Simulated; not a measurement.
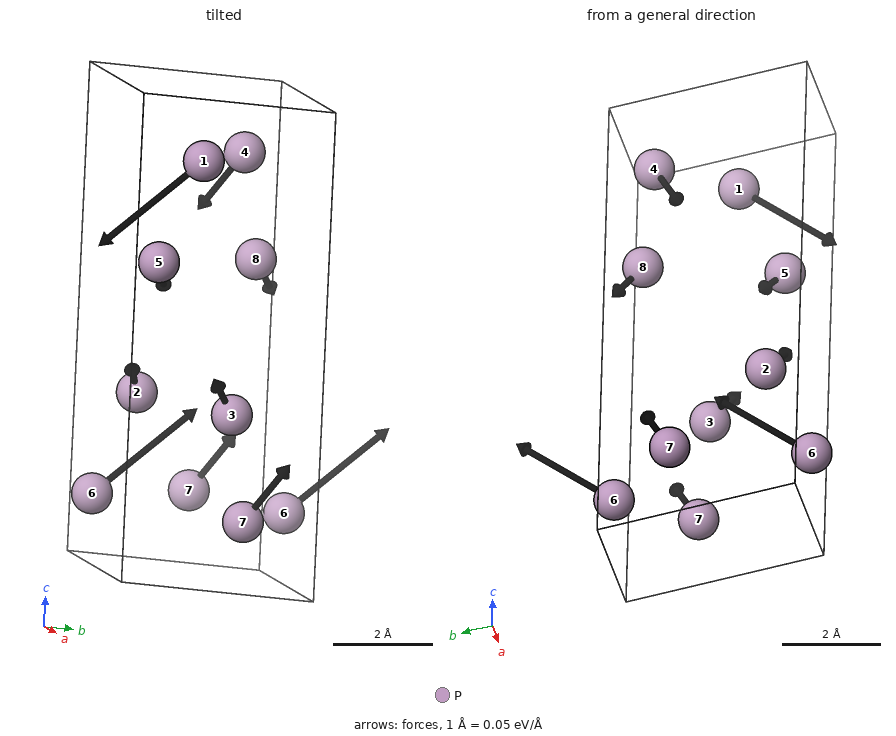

A spheres-only rendering, viewed slightly off an axis and from a general direction. Lines trace the edges of the simulation cell. The arrows are the computed forces on the atoms.

System: P. The calculation used an electronic-structure code, DFT PBEsol, scalar-relativistic, plane waves, PAW, with plane waves to 420 eV, a 14×11×5 grid in reciprocal space, Gaussian smearing of 0.15 eV, no spin polarisation.

> Judging by the arrows, is the geometry relaxed?

No. The atoms still feel forces of up to about 0.12 eV/Å, above a usual threshold of 0.01 to 0.03 eV/Å.

> Which atom has the biggest force on it?

P1 and P6, about 0.12 eV/Å.

The structure was taken from a structure as deposited in the Crystallography Open Database. The cell was then strained or its atoms displaced on purpose. The program was used for an electronic-structure calculation on it.

Run time: a run of the PBEsol single point behind this (8 atoms in its input) took 70 s of wall time on 2 threads of Intel Xeon at 2.7 GHz, with a peak memory of 1.2 GiB. The host was shared, and the program was a development build.
